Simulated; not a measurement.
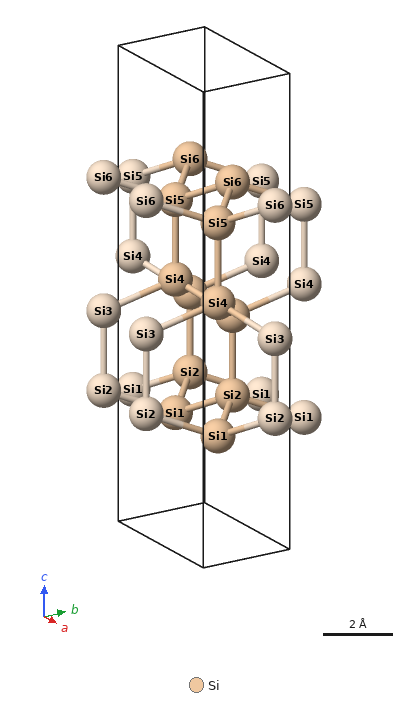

The structure as given in the input (ball-and-stick view of the 2 × 1 repeat of the cell, with the vacuum cut short, seen slightly off an axis; neighbours outside the cell are drawn fainter; atoms are numbered from 1 in the order of the input). An atom can appear more than once, as a periodic image.

# Run report: Si, geometry relaxation (part 1 of 2)

The run: geometry relaxation of Si (slab, 6 atoms in the cell). Method and program: DFT PBEsol, scalar-relativistic, plane waves, PAW, no spin polarisation.

The structure derives from a Materials Project entry. The input holds or restrains some coordinates. It belongs to a series of runs on one base structure; here: clean slab, lower half held. Figures and captions count atoms from 1; the log counts them from 0 in places.

### Output
```
Engine: dft, aarch64-unknown-linux-gnu
Pseudopotentials: kind: paw
Pseudopotential: Si, paw, valence charge 4, recommended cutoff 420 eV (normal), Si.paw
Functional definition: PBEsol
  exchange = pbesol_x
  correlation = pbesol_c
Crystal: 6 atoms, lattice volume = 305.609 Å³
Basis set: ecut = 420 eV, 5937 PW (Γ), exchange–correlation on 54×54×324 points (8 copies of the dense FFT grid, shifted against one another)
Bands: 18, of which v1, the nominal top of the filled ones, is band 12 counted from 1 (11 counted from 0)
Symmetry: 6 space group operations
k-points: 12 of 81 (time reversal used)
Non-local potential: Si, projectors of the file, l = 0: 2, l = 1: 2, l = 2: 2
PAW form: soft (Blöchl's): semilocal exchange-correlation on the pseudo side does not see the compensation charge
PAW frozen core: Si, regenerated for the run's functional, and the local potential with it (the file was generated under x = pbe(κ = 0.804, μ = 0.2195149727645171), c = pbe(β = 0.06672455060314922))
PAW one-centre angular grid: Si, 110 points (default); XC on 64 Gauss nodes
Initial density: superposition of atomic densities (neutral atoms: chi_scale 0, normalization atom), corrected by the library's trained network
Initial wavefunctions: pseudopotential atomic-orbital guess
Functional: x = pbesol(κ = 0.804, μ = 0.12345679012345678), c = pbesol(β = 0.046)
SCF iter   1: F=—  HF=-3726.360770 eV  |F-HF|=—  |Δ(HF+E_count)|=         —  Δρ=3.19e-3  dr2=1.88e-1  ethr=1.77e-3  p=0.000 e·Å  D=6.61e-14 V/Å  ΔV_dip=-0.00 eV  dr2_dipole=2.47e-7  V_vac-E_F(+/−)=4.99/4.99 eV  ⟨swp⟩=9.5  Hψ=1702  notcnv=0  defer=2
efield: sawtooth ramp at fractional position 0.9800 (placed from the atoms, in the widest stretch of the axis that holds none; the zero of the levels goes with the place), width 0.0400; the density the first Hamiltonian is built on has a dipole p = 0.000 e·Å; the dipole correction subtracts the counter field D = 6.61e-14 V/Å, which shifts the + side's vacuum level by -0.00 eV against the − side's; the planar-averaged density in the ramp window peaks in size at 1.4e-5 e/Å³
preconditioner: auto → LDOS  [insulator: Δε(μ)=0.073 eV  Ē_g=7.332 eV  σ=0.050 eV  W_gap=0.62  n_scr=12 (ndim 8)  ℏωp=10.4 eV  f_vac=0.523  D(μ)=1.73/eV (n_scr^D=6)  ε∞_Penn≈3.0  β→1.0]
SCF iter   2: F=—  HF=-3726.332981 eV  |F-HF|=—  |Δ(HF+E_count)|=   2.78e-2  Δρ=1.22e-3  dr2=7.07e-3  ethr=7.82e-4  p=0.000 e·Å  D=3.98e-5 V/Å  ΔV_dip=-0.00 eV  dr2_dipole=9.12e-6  V_vac-E_F(+/−)=4.75/4.75 eV  ⟨swp⟩=3.1  Hψ=436  notcnv=0  defer=13
SCF iter   3: F=—  HF=-3726.332249 eV  |F-HF|=—  |Δ(HF+E_count)|=   7.32e-4  Δρ=3.69e-4  dr2=1.44e-3  ethr=2.95e-5  p=-0.000 e·Å  D=-4.28e-5 V/Å  ΔV_dip=0.00 eV  dr2_dipole=3.51e-5  V_vac-E_F(+/−)=4.77/4.77 eV  ⟨swp⟩=2.0  Hψ=378  notcnv=0  defer=14
SCF iter   4: F=—  HF=-3726.332019 eV  |F-HF|=—  |Δ(HF+E_count)|=   2.30e-4  Δρ=9.97e-5  dr2=2.05e-4  ethr=6.00e-6  p=0.000 e·Å  D=5.75e-5 V/Å  ΔV_dip=-0.00 eV  dr2_dipole=5.04e-5  V_vac-E_F(+/−)=4.75/4.75 eV  ⟨swp⟩=2.6  Hψ=326  notcnv=0  defer=14
SCF iter   5: F=—  HF=-3726.331997 eV  |F-HF|=—  |Δ(HF+E_count)|=   2.11e-5  Δρ=4.13e-5  dr2=1.05e-4  ethr=8.54e-7  p=-0.000 e·Å  D=-5.50e-5 V/Å  ΔV_dip=0.00 eV  dr2_dipole=5.46e-5  V_vac-E_F(+/−)=4.75/4.75 eV  ⟨swp⟩=2.2  Hψ=264  notcnv=0  defer=14
SCF iter   6: F=-3726.331995 eV  HF=-3726.331998 eV  |F-HF|=3.63e-6  |Δ(HF+E_count)|=   9.86e-7  Δρ=1.79e-5  dr2=4.58e-6  ethr=9.38e-8  p=-0.000 e·Å  D=-5.17e-6 V/Å  ΔV_dip=0.00 eV  dr2_dipole=6.61e-7  V_vac-E_F(+/−)=4.74/4.74 eV  ⟨swp⟩=19.2  Hψ=2312  notcnv=0
SCF 1 converged in 6 iterations: F = -3726.331995 eV  dr2 = 4.58e-6
  greatest PAW one-centre occupation: 0.668 electrons in one spin orbital (limit 2), on the Si atom at site 0 (counted from 0), in its partial waves of l = 0
relax step   1: F+E_penalty+E_count = -3726.33199481 eV  Δ(F+E_penalty+E_count) = +0.000e0 eV  max|allowed force component| = 5.887e-1 eV/Å  Δτ_max = 0.0000 Å  (6 SCF iters, dr2 threshold 2.25e-5 eV, accepted)
Initial density: handed on by an earlier stage of this run
Initial wavefunctions: those handed on with the density
iter 1 solved again at ethr=3.03e-3 eV; its pass at ethr=3.10e-3 eV (dr2=7.28e-1 eV) is discarded
SCF iter   1: F=—  HF=-3726.380270 eV  |F-HF|=—  |Δ(HF+E_count)|=         —  Δρ=3.26e-3  dr2=6.46e-1  ethr=3.03e-3  p=-0.000 e·Å  D=-5.17e-6 V/Å  ΔV_dip=0.00 eV  dr2_dipole=3.64e-1  V_vac-E_F(+/−)=4.72/4.72 eV  ⟨swp⟩=1.0  Hψ=995  notcnv=0  defer=15
efield: sawtooth ramp at fractional position 0.9800 (handed on by an earlier solve), width 0.0400; the density the first Hamiltonian is built on has a dipole p = -0.000 e·Å; the dipole correction subtracts the counter field D = -5.17e-6 V/Å, which shifts the + side's vacuum level by +0.00 eV against the − side's; the planar-averaged density in the ramp window peaks in size at 2.7e-8 e/Å³
preconditioner: auto → LDOS  [insulator: Δε(μ)=0.062 eV  Ē_g=7.375 eV  σ=0.050 eV  W_gap=0.52  n_scr=12 (ndim 8)  ℏωp=10.4 eV  f_vac=0.531  D(μ)=1.69/eV (n_scr^D=6)  ε∞_Penn≈3.0  β→1.0]
SCF iter   2: F=—  HF=-3726.491484 eV  |F-HF|=—  |Δ(HF+E_count)|=   1.11e-1  Δρ=8.41e-3  dr2=4.97e0  ethr=2.69e-3  p=0.065 e·Å  D=3.85e-2 V/Å  ΔV_dip=-0.93 eV  dr2_dipole=2.92e0  V_vac-E_F(+/−)=4.03/4.96 eV  ⟨swp⟩=2.8  Hψ=271  notcnv=0  defer=15  recentre
SCF iter   3: F=—  HF=-3726.371019 eV  |F-HF|=—  |Δ(HF+E_count)|=   1.20e-1  Δρ=1.92e-3  dr2=2.36e-1  ethr=2.69e-3  p=0.004 e·Å  D=2.31e-3 V/Å  ΔV_dip=-0.06 eV  dr2_dipole=1.34e-1  V_vac-E_F(+/−)=4.70/4.75 eV  ⟨swp⟩=2.4  Hψ=269  notcnv=0  defer=15
SCF iter   4: F=—  HF=-3726.366292 eV  |F-HF|=—  |Δ(HF+E_count)|=   4.73e-3  Δρ=5.31e-4  dr2=1.55e-2  ethr=9.85e-4  p=0.012 e·Å  D=7.23e-3 V/Å  ΔV_dip=-0.17 eV  dr2_dipole=9.29e-3  V_vac-E_F(+/−)=4.62/4.80 eV  ⟨swp⟩=1.1  Hψ=277  notcnv=0  defer=15
SCF iter   5: F=—  HF=-3726.365945 eV  |F-HF|=—  |Δ(HF+E_count)|=   3.47e-4  Δρ=2.99e-4  dr2=6.07e-3  ethr=6.46e-5  p=0.008 e·Å  D=4.80e-3 V/Å  ΔV_dip=-0.12 eV  dr2_dipole=3.49e-3  V_vac-E_F(+/−)=4.66/4.77 eV  ⟨swp⟩=1.5  Hψ=241  notcnv=0  defer=15
SCF iter   6: F=—  HF=-3726.365828 eV  |F-HF|=—  |Δ(HF+E_count)|=   1.17e-4  Δρ=1.38e-4  dr2=1.27e-3  ethr=2.53e-5  p=0.009 e·Å  D=5.16e-3 V/Å  ΔV_dip=-0.12 eV  dr2_dipole=7.25e-4  V_vac-E_F(+/−)=4.65/4.78 eV  ⟨swp⟩=1.3  Hψ=218  notcnv=0  defer=15
SCF iter   7: F=-3726.365766 eV  HF=-3726.365782 eV  |F-HF|=1.64e-5  |Δ(HF+E_count)|=   4.61e-5  Δρ=1.91e-5  dr2=1.29e-5  ethr=9.03e-8  p=0.009 e·Å  D=5.48e-3 V/Å  ΔV_dip=-0.13 eV  dr2_dipole=5.01e-6  V_vac-E_F(+/−)=4.65/4.78 eV  ⟨swp⟩=20.9  Hψ=2398  notcnv=0
SCF 2 converged in 7 iterations: F = -3726.365766 eV  dr2 = 1.29e-5
relax step   2: F+E_penalty+E_count = -3726.36576567 eV  Δ(F+E_penalty+E_count) = -3.377e-2 eV  max|allowed force component| = 2.877e-1 eV/Å  Δτ_max = 0.1094 Å  (7 SCF iters, dr2 threshold 2.17e-5 eV, accepted)
SCF iter   1: F=—  HF=-3726.373183 eV  |F-HF|=—  |Δ(HF+E_count)|=         —  Δρ=1.40e-3  dr2=1.44e-1  ethr=1.89e-3  p=0.009 e·Å  D=5.48e-3 V/Å  ΔV_dip=-0.13 eV  dr2_dipole=7.84e-2  V_vac-E_F(+/−)=4.63/4.76 eV  ⟨swp⟩=2.0  Hψ=463  notcnv=0  defer=15
efield: sawtooth ramp at fractional position 0.9800 (handed on by an earlier solve), width 0.0400; the density the first Hamiltonian is built on has a dipole p = 0.009 e·Å; the dipole correction subtracts the counter field D = 5.48e-3 V/Å, which shifts the + side's vacuum level by -0.13 eV against the − side's; the planar-averaged density in the ramp window peaks in size at 6.0e-8 e/Å³
preconditioner: auto → LDOS  [insulator: Δε(μ)=0.142 eV  Ē_g=7.376 eV  σ=0.050 eV  W_gap=0.76  n_scr=12 (ndim 8)  ℏωp=10.4 eV  f_vac=0.531  D(μ)=2.19/eV (n_scr^D=8)  ε∞_Penn≈3.0  β→1.0]
SCF iter   2: F=—  HF=-3726.388345 eV  |F-HF|=—  |Δ(HF+E_count)|=   1.52e-2  Δρ=3.76e-3  dr2=1.04e0  ethr=6.01e-4  p=0.032 e·Å  D=1.87e-2 V/Å  ΔV_dip=-0.45 eV  dr2_dipole=5.93e-1  V_vac-E_F(+/−)=4.42/4.87 eV  ⟨swp⟩=1.0  Hψ=312  notcnv=0  defer=15  recentre
SCF iter   3: F=—  HF=-3726.371587 eV  |F-HF|=—  |Δ(HF+E_count)|=   1.68e-2  Δρ=6.64e-4  dr2=2.94e-2  ethr=6.01e-4  p=0.012 e·Å  D=7.14e-3 V/Å  ΔV_dip=-0.17 eV  dr2_dipole=1.58e-2  V_vac-E_F(+/−)=4.61/4.78 eV  ⟨swp⟩=1.2  Hψ=203  notcnv=0  defer=15
SCF iter   4: F=—  HF=-3726.371028 eV  |F-HF|=—  |Δ(HF+E_count)|=   5.59e-4  Δρ=7.19e-5  dr2=1.96e-4  ethr=1.23e-4  p=0.014 e·Å  D=8.56e-3 V/Å  ΔV_dip=-0.21 eV  dr2_dipole=1.18e-4  V_vac-E_F(+/−)=4.58/4.79 eV  ⟨swp⟩=1.0  Hψ=201  notcnv=0  defer=15
SCF iter   5: F=—  HF=-3726.371023 eV  |F-HF|=—  |Δ(HF+E_count)|=   5.38e-6  Δρ=2.69e-5  dr2=1.56e-5  ethr=8.17e-7  p=0.014 e·Å  D=8.29e-3 V/Å  ΔV_dip=-0.20 eV  dr2_dipole=9.23e-6  V_vac-E_F(+/−)=4.59/4.79 eV  ⟨swp⟩=2.1  Hψ=307  notcnv=0  defer=15
iter 6 did not close the SCF: its close was put off until two iterations running show no level that it waits for move by more than its bar (scf_convergence_deferred on its scf_iter line)
SCF iter   6: F=-3726.371022 eV  HF=-3726.371023 eV  |F-HF|=1.72e-7  |Δ(HF+E_count)|=   5.52e-8  Δρ=6.44e-6  dr2=4.71e-7  ethr=2.16e-8  p=0.014 e·Å  D=8.13e-3 V/Å  ΔV_dip=-0.20 eV  dr2_dipole=7.89e-9  V_vac-E_F(+/−)=4.59/4.79 eV  ⟨swp⟩=20.0  Hψ=2270  notcnv=0
iter 7 did not close the SCF: its close was put off until two iterations running show no level that it waits for move by more than its bar (scf_convergence_deferred on its scf_iter line)
SCF iter   7: F=-3726.371022 eV  HF=-3726.371023 eV  |F-HF|=3.44e-7  |Δ(HF+E_count)|=   8.80e-8  Δρ=2.83e-6  dr2=2.76e-7  ethr=1.96e-9  p=0.014 e·Å  D=8.08e-3 V/Å  ΔV_dip=-0.19 eV  dr2_dipole=1.29e-7  V_vac-E_F(+/−)=4.59/4.79 eV  ⟨swp⟩=8.9  Hψ=1652  notcnv=0
SCF iter   8: F=-3726.371023 eV  HF=-3726.371023 eV  |F-HF|=2.62e-9  |Δ(HF+E_count)|=   2.87e-8  Δρ=7.97e-7  dr2=5.97e-9  ethr=1.15e-9  p=0.014 e·Å  D=8.08e-3 V/Å  ΔV_dip=-0.19 eV  dr2_dipole=1.02e-9  V_vac-E_F(+/−)=4.59/4.79 eV  ⟨swp⟩=8.8  Hψ=1523  notcnv=0
SCF 3 converged in 8 iterations: F = -3726.371023 eV  dr2 = 5.97e-9
relax step   3: F+E_penalty+E_count = -3726.37102275 eV  Δ(F+E_penalty+E_count) = -5.257e-3 eV  max|allowed force component| = 1.841e-2 eV/Å  Δτ_max = 0.0236 Å  (8 SCF iters, dr2 threshold 5.17e-6 eV, accepted)
iter 1 solved again at ethr=6.31e-11 eV; its pass at ethr=3.10e-3 eV (dr2=1.51e-8 eV) is discarded
SCF iter   1: F=—  HF=-3726.371058 eV  |F-HF|=—  |Δ(HF+E_count)|=         —  Δρ=1.14e-6  dr2=1.48e-8  ethr=6.31e-11  p=0.014 e·Å  D=8.08e-3 V/Å  ΔV_dip=-0.19 eV  dr2_dipole=5.36e-9  V_vac-E_F(+/−)=4.59/4.79 eV  ⟨swp⟩=1.0  Hψ=720  notcnv=0
efield: sawtooth ramp at fractional position 0.9800 (handed on by an earlier solve), width 0.0400; the density the first Hamiltonian is built on has a dipole p = 0.014 e·Å; the dipole correction subtracts the counter field D = 8.08e-3 V/Å, which shifts the + side's vacuum level by -0.19 eV against the − side's; the planar-averaged density in the ramp window peaks in size at 2.2e-8 e/Å³
preconditioner: auto → LDOS  [insulator: Δε(μ)=0.115 eV  Ē_g=7.374 eV  σ=0.050 eV  W_gap=0.67  n_scr=12 (ndim 8)  ℏωp=10.4 eV  f_vac=0.531  D(μ)=2.20/eV (n_scr^D=8)  ε∞_Penn≈3.0  β→1.0]
SCF iter   2: F=-3726.371023 eV  HF=-3726.371023 eV  |F-HF|=1.03e-7  |Δ(HF+E_count)|=   3.52e-5  Δρ=1.45e-6  dr2=6.94e-8  ethr=6.18e-11  p=0.014 e·Å  D=8.08e-3 V/Å  ΔV_dip=-0.19 eV  dr2_dipole=3.86e-8  V_vac-E_F(+/−)=4.59/4.79 eV  ⟨swp⟩=10.8  Hψ=1700  notcnv=0
SCF 4 converged in 2 iterations: F = -3726.371023 eV  dr2 = 6.94e-8
relax step   4: F+E_penalty+E_count = -3726.37102265 eV  Δ(F+E_penalty+E_count) = +9.714e-8 eV  max|allowed force component| = 1.838e-2 eV/Å  Δτ_max = 0.0000 Å  (2 SCF iters, accepted)
```

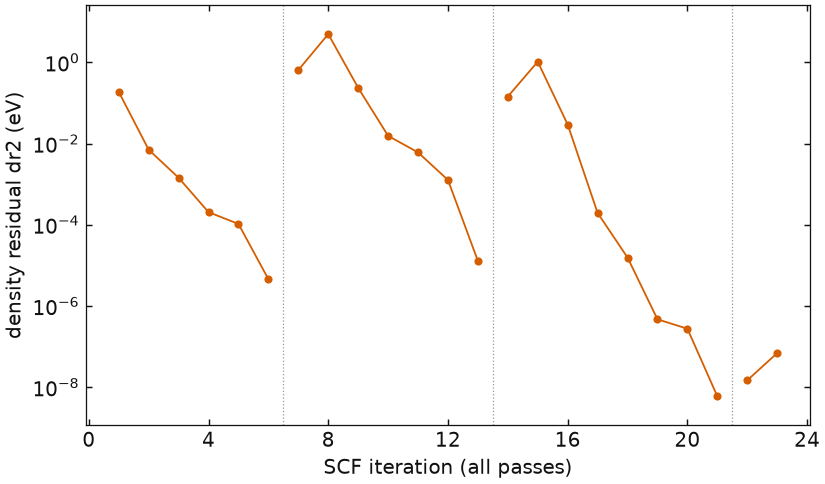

Convergence of the self-consistent field: density residual dr2 against the SCF iteration. The dotted lines part the SCF passes of the relaxation: geometry steps, rejected trials and re-solves on a re-selected basis. The passes take 6, 7, 8 and 2 iterations.

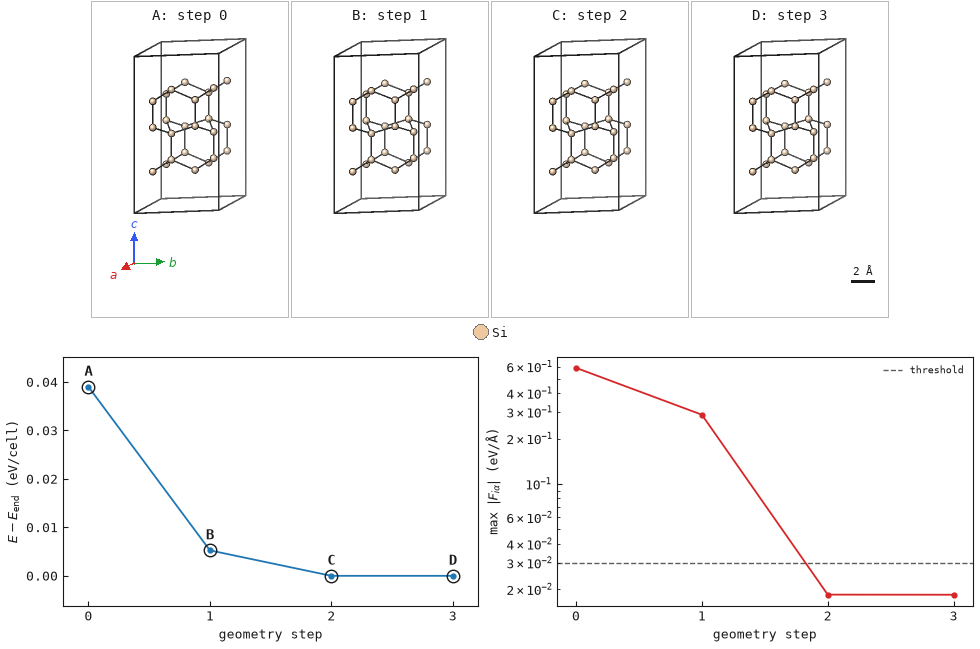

Frames of the restrained relaxation (ball-and-stick view of the 2 × 2 repeat of the cell, with the vacuum cut short, seen slightly off an axis) above the curves, on which the letters mark them (the first geometry is step 0 here and step 1 in the log).

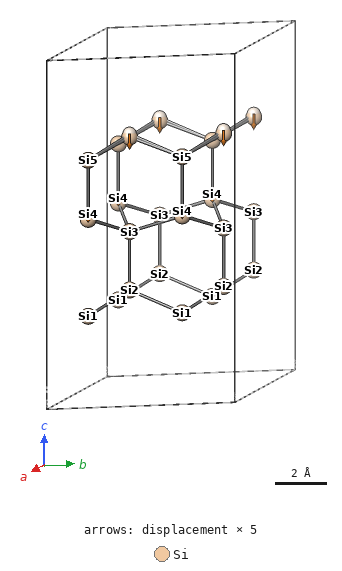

Start (faint) and end (solid) with the displacements as orange arrows, magnified 5 times (ball-and-stick view of the 2 × 2 repeat of the cell, with the vacuum cut short, seen slightly off an axis). The energy falls by 39.0 meV per cell of the calculation in 3 geometry steps. The largest force component left free by the constraints goes from 0.59 to 0.018 eV/Å. Si6 moves most: 0.13 Å. The cell doesn't change. Among the contacts that change: Si5–Si6 2.348 → 2.308 Å, Si4–Si5 2.365 → 2.393 Å, Si3–Si4 2.348 → 2.336 Å. Among the angles that change: Si4–Si5–Si6 109.8° → 106.9°, Si6–Si5–Si6 109.1° → 111.9°. (Atoms are counted from 1 in the order of the input.)

Cost: a run of the PBEsol relaxation behind this (6 atoms in its input) needed 16 s of wall time on one thread of Intel Xeon 6975P-C (Granite Rapids), with a peak memory of 0.49 GiB. Command: `dft run input.yaml --threads 1 --pin off --max-ram 2560MiB --backend cpu --events-out ev --progress --plain --runs-dir out`. The host was shared, and the program was a development build.
